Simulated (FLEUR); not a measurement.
```xyz
2
Lattice="3.8340 0.0000 0.0000 0.0000 3.8340 0.0000 0.0000 0.0000 3.8340" Properties=species:S:1:pos:R:3 pbc="T T T"
Tl    0.0000    0.0000    0.0000
Cl    1.9170    1.9170    1.9170
```

Space group Pm-3m.

All numbers below come from FLEUR Kohn-Sham DFT of a periodic cell, PBE, all-electron in FLEUR MaX-R8.1 (patched build s14).

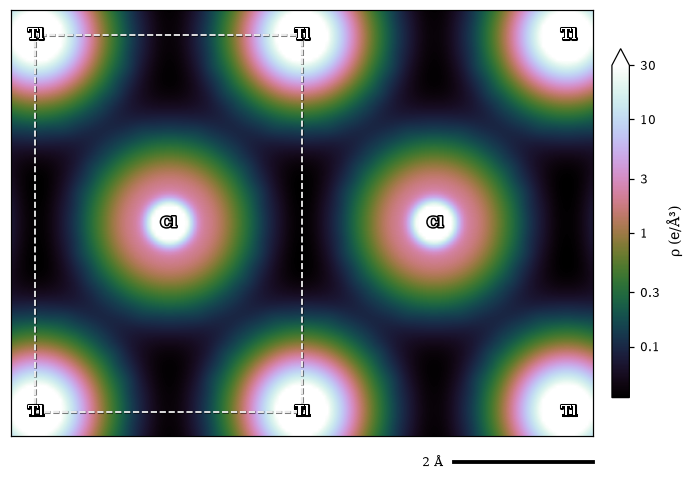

TlCl. Total electron density on the (110) plane of the conventional cell.

The calculation treats all electrons.

Question: What do the fields say about this system?

Answer: Atoms in the plane: Tl and Cl.
Tl–Cl (3.32 Å): ρ is about 0.1 e/Å³ halfway.
Between the atoms the lowest density in this plane is 0.04 e/Å³.

Question: Does the calculation give a band gap?

Answer: It is gapped, with a Kohn–Sham gap of 2.5 eV on the k-point mesh, an upper bound to the gap of this method.

Time and hardware: the PBE single point behind this (2 atoms in its input) needed 25 s (wall time) on one thread of Intel Xeon Platinum 8581C (Emerald Rapids). Launch command: `inpgen -f crystal.txt -profile fastHighL; fleur`. The host was shared with other jobs, which can slow a run.
